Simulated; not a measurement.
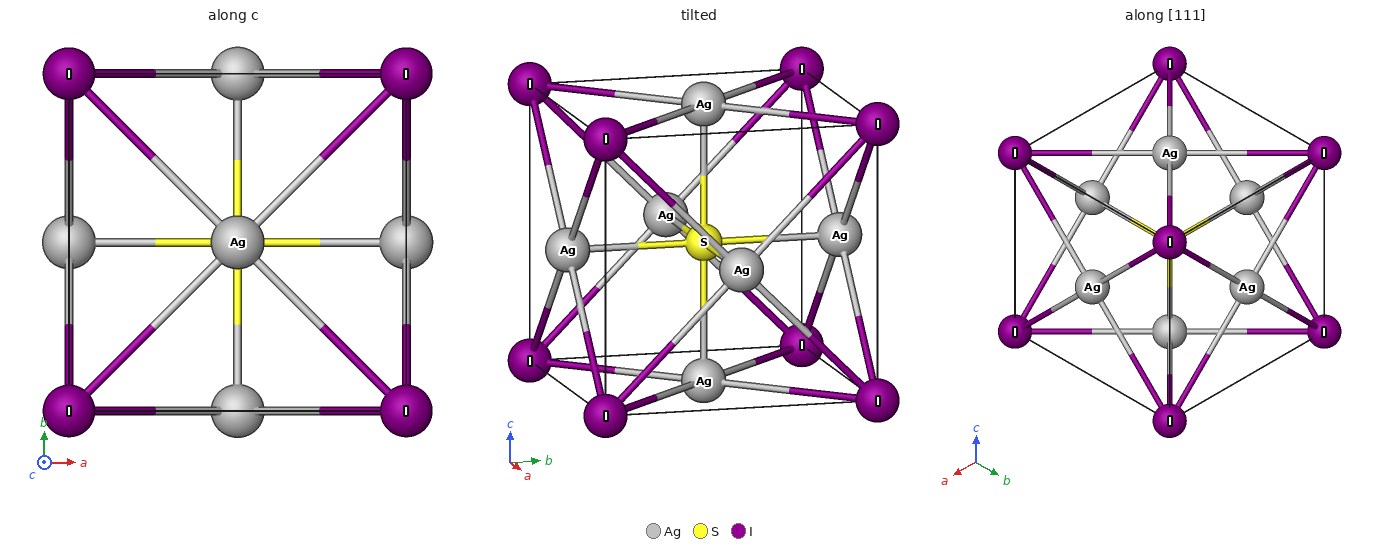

An orthographic ball-and-stick view of the structure, along the c axis, slightly off an axis and along [111]. One conventional unit cell is framed, with atoms on its boundary repeated.

The bonds drawn are Ag–I up to 3.69 Å, Ag–S up to 3.08 Å (cut-off distances).

What ratio of elements does the structure have?

Answer. Ag₃SI. The cell holds 3 Ag, 1 S, 1 I, counting shared atoms by their share.

What is the Hermann-Mauguin symbol of the space group?

Answer. Pm-3m (No. 221), with Ag on 3c, S on 1b and I on 1a.

Describe the connectivity.

Answer. The bonds build a three-dimensional framework.

Starting structure: a structure as deposited in the Crystallography Open Database. Earlier steps of the study may have refined or changed the cell and positions. It was the input of a calculation with the program.

The PBEsol single point behind this (5 atoms in its input) took 13 s (wall time) on one thread (processor not recorded). The program was a development build.
